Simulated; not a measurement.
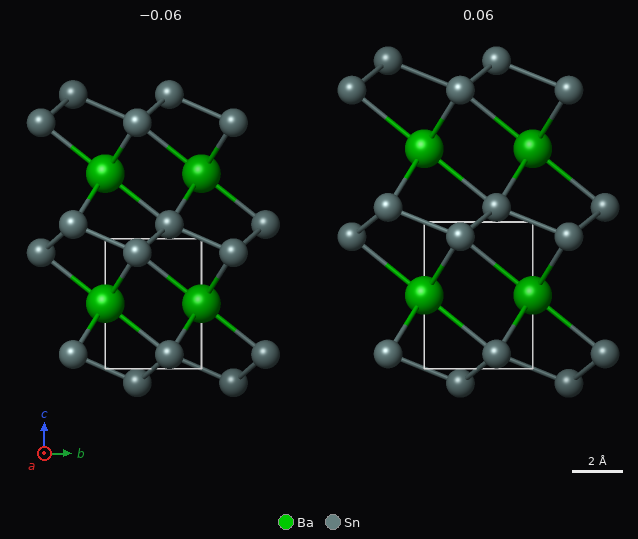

Solid BaSn2 (set up in P-3m1), under equal strain along all axes (cell held, atoms relaxed), with energies (extrapolated to zero smearing) counted from the relaxed crystal, which is the row at zero. The picture shows the first and the last member. A ball-and-stick model of the cell of the calculation, repeated 1 × 1 × 2 with one cell outlined, seen along the a axis.

Computed with an electronic-structure code: DFT PBE, scalar-relativistic, plane waves, PAW. Set-up: plane-wave cutoff 420 eV; k-point mesh 9 × 9 × 6; occupations gaussian; smearing width 0.01 eV; no spin polarisation; atoms relaxed in a fixed cell; force threshold 0.008 eV/Å.

| strain | energy (meV/atom) | a (Å) | c (Å) |
| --- | --- | --- | --- |
| −0.06 | 150.42 | 4.475 | 5.237 |
| −0.04 | 61.32 | 4.571 | 5.348 |
| −0.02 | 13.91 | 4.666 | 5.460 |
| 0.0 | 0.00 | 4.761 | 5.571 |
| 0.02 | ? | ? | ? |
| 0.04 | 48.84 | 4.951 | 5.794 |
| 0.06 | 102.58 | 5.047 | 5.905 |

**Fill in the missing row.**

A parabola through three neighbouring rows (0.0, 0.04, 0.06) gives, with Lagrange weights, (0.3333)(0.00) + (1.0000)(48.84) + (−0.3333)(102.58) = 14.65 meV/atom. The calculation gives 13.17 meV/atom (a = 4.856 Å, c = 5.682 Å). The estimate is 1.48 meV/atom too high. From the first member to the last: Ba–Sn 3.298 → 3.751 Å, Sn–Sn 2.823 → 3.144 Å.

The whole series:

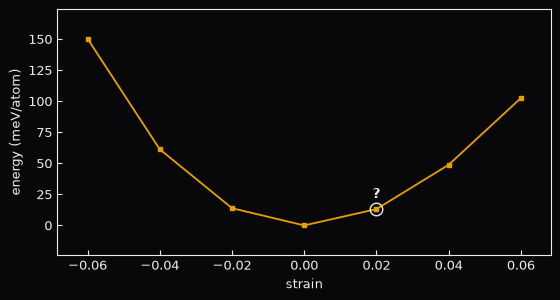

Wall times with 3 atoms in the input, where recorded: PBE single point, 8.2 s; PBE relaxation (6 runs), 13 to 18 s each. They ran on one thread (processor not recorded). Launch command of the longest: `dft run input.yaml --threads 1 --pin off --max-ram 1331MiB --backend cpu --events-out ev --progress --plain --runs-dir out`. This isn't a like-for-like benchmark. The program was a development build.
